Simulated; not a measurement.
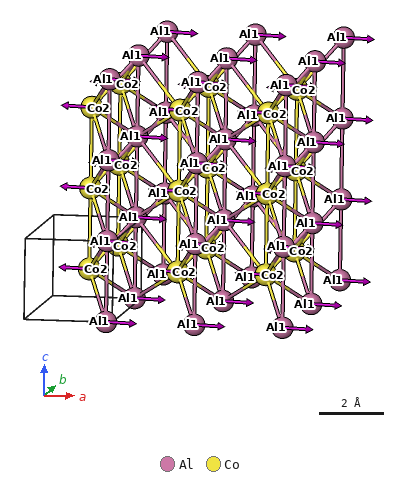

This is a relaxation of crystalline AlCo (set up in P1). The starting structure is drawn; purple arrows show the displacements, 5 times their true length.

Style: ball-and-stick. Shown: the cell of the calculation, repeated 3 × 2 × 3 with one cell outlined, slightly off an axis.

Case: all atoms moved at random, sigma 0.25 Å for each component, cell strained at random, sigma 0.03; relaxed back.

These are results of DFT PBEsol, scalar-relativistic, plane waves, PAW, not measurements. Settings: plane-wave cutoff 420 eV; k-point mesh 12 × 12 × 12; occupations gaussian; smearing width 0.15 eV; no spin polarisation; atoms relaxed in a fixed cell; force threshold 0.01 eV/Å; at most 80 steps.

### What happened in the run?

The energy falls by 324 meV per atom in 3 accepted moves (4 points after the start). Largest force component: 3.3 eV/Å at the start, 0.00014 eV/Å at the end. 1 step only repeated the SCF at the same geometry. The largest moves, 0.20 Å, are those of Al1 and Co2. Al1 goes roughly along [3 1 0]. Largest moves by element: Al 0.20 Å, Co 0.20 Å. The cell stays as it was. Among the contacts that change: Al1–Co2 2.714 → 2.404 Å, Al1–Co2 (another image) 2.826 → 2.543 Å, Al1–Co2 (another image) 2.122 → 2.404 Å, Al1–Co2 (another image) 2.295 → 2.543 Å. Within 0.06 Å the space group is P1 at the start and C2/m at the end; at a tighter tolerance it can be lower. The run took 58 s on 2 threads of Intel(R) Xeon(R) Platinum 8259CL CPU @ 2.50GHz (Skylake/Cascade Lake), with other jobs on the host, peak memory 0.69 GiB.

Limits of the set-up: an element that often carries a moment was run without spin polarisation.
